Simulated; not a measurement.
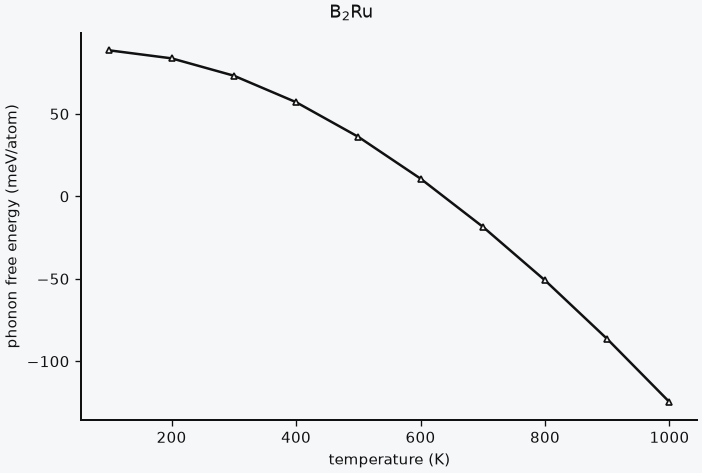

Plotted: phonon free energy against temperature for B₂Ru, space group Pmmn (No. 59).

Starting cell:
```
B Ru
1.0
     2.85021    0.00000    0.00000
     0.00000    4.62539    0.00000
     0.00000    0.00000    4.02385
B Ru
4 2
Direct
  0.00000 0.80416 0.36245
  0.00000 0.19584 0.36245
  0.50000 0.30416 0.63755
  0.50000 0.69584 0.63755
  0.00000 0.00000 0.84844
  0.50000 0.50000 0.15156
```

Computed with an electronic-structure code: plane-wave density functional theory, PAW datasets, Gaussian smearing 0.15 eV: harmonic lattice thermodynamics at fixed volume from displacements in the supercell given. Level: PBEsol, no spin polarisation.

PAW set soft_2; wave cutoff 420 eV; symmetry use detected; k mesh of unit cell 12×8×8; supercell (2, 2, 2).

> What does the phonon free energy do across the range?

It falls from 89 meV/atom at temperature 100 K to −125 meV/atom at 1000 K.

> What does the calculation give for the zero point phonon energy?

89.2 meV/atom.

Keep in mind: a metal or a gap under 0.1 eV, low and unstable modes depend on mesh and smearing.

Time and hardware: the PBEsol phonon run behind this took 14 min of wall time on 4 threads of Arm Neoverse V2, with a peak memory of 5.1 GiB. Command: `dft run input.yaml --threads 4 --pin off --max-ram 7168MiB --backend cpu --events-out ev --progress --plain --runs-dir out`. The host was shared with other jobs. The program was a development build.
